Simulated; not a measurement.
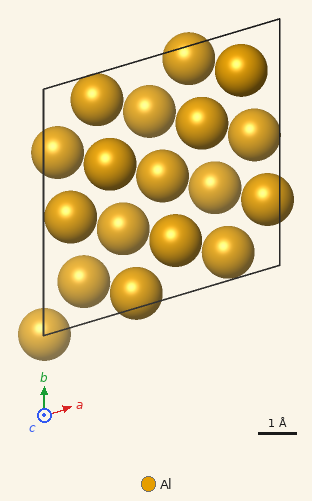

Starting frame of a dynamics run of an 18-atom cell of Al (set up in Im-3m). Style: spheres-only. Shown: the simulation cell, along the c axis.

All numbers below come from DFT PBEsol, scalar-relativistic, plane waves, PAW.

Input
```yaml
crystal:
  lattice:
    - [0.0, -6.4897079184, -3.2448539592]
    - [3.2448539592, 0.0, -6.4897079184]
    - [6.4897079184, -3.2448539592, 0.0]
  atoms:
    - { symbol: Al, position: [0.8333333333, 0.8333333333, 0.8333333333] }
    - { symbol: Al, position: [0.8888888889, 0.5555555556, 0.2222222222] }
    - { symbol: Al, position: [0.6111111111, 0.9444444444, 0.2777777778] }
    - { symbol: Al, position: [0.9444444444, 0.2777777778, 0.6111111111] }
    - { symbol: Al, position: [0.6666666667, 0.6666666667, 0.6666666667] }
    - { symbol: Al, position: [0.7222222222, 0.3888888889, 0.0555555556] }
    - { symbol: Al, position: [0.4444444444, 0.7777777778, 0.1111111111] }
    - { symbol: Al, position: [0.7777777778, 0.1111111111, 0.4444444444] }
    - { symbol: Al, position: [0.5, 0.5, 0.5] }
    - { symbol: Al, position: [0.2222222222, 0.8888888889, 0.5555555556] }
    - { symbol: Al, position: [0.5555555556, 0.2222222222, 0.8888888889] }
    - { symbol: Al, position: [0.2777777778, 0.6111111111, 0.9444444444] }
    - { symbol: Al, position: [0.3333333333, 0.3333333333, 0.3333333333] }
    - { symbol: Al, position: [0.0555555556, 0.7222222222, 0.3888888889] }
    - { symbol: Al, position: [0.3888888889, 0.0555555556, 0.7222222222] }
    - { symbol: Al, position: [0.1111111111, 0.4444444444, 0.7777777778] }
    - { symbol: Al, position: [0.1666666667, 0.1666666667, 0.1666666667] }
    - { symbol: Al, position: [0.0, 0.0, 0.0] }
basis:
  ecutwfc: 420
kpoints:
  mp_grid: { grid: [2, 2, 2], shift: [0.5, 0.5, 0.5] }
hamiltonian:
  xc: pbesol
scf:
  occupations: { method: fermi_dirac, width: 0.1551 }
  lower_state_search: "off"
  convergence: { dr2_threshold: 1.0e-07 }
output:
  forces: true
  stress: true
md:
  timestep: 3.0
  n_steps: 90
  ensemble: nvt_nose_hoover
  temperature: 1800.0
  initial_velocities: maxwell_boltzmann
  seed: 15832
```

Run as
```bash
dft run input.yaml --threads 4 --pin off --max-ram 5120MiB --backend cpu --events-out ev --progress --plain --runs-dir out
```

> Predict how the run goes.

The mean temperature in the second half is 1281 K (standard deviation 81 K). The potential energy still changes at the end, so equilibrium isn't shown. The potential energy in the second half lies on average 177 meV per atom above the first frame. The mean pressure there is 6.9 GPa. Root-mean-square distances from the starting positions over the second half, with the common drift of all atoms taken out: Al 0.75 Å. Against the typical shortest distance between atoms in the first frame, about 2.8 Å these are large excursions, but over 270 fs one can't yet tell strong vibration from the start of diffusion.

Along the run (each row but the first and the last is the mean over the interval that it begins):

```
time (fs)  potential energy (meV/atom)  T (K)  p (GPa)
      0.0                          0.0   1800      0.4
     45.0                        126.5    897      4.9
     90.0                        130.5   1162      5.7
    135.0                        154.1   1224      6.2
    180.0                        176.8   1256      6.9
    225.0                        200.2   1344      7.7
    270.0                        195.4   1550      7.7
```

The paths of the atoms:

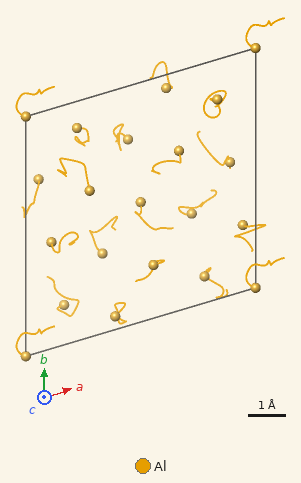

Limits of the set-up: the k-point mesh may be coarse for a cell with partly filled bands.

The run took 83 s on 4 threads of Arm Neoverse V2, with other jobs on the host, peak memory 0.58 GiB.
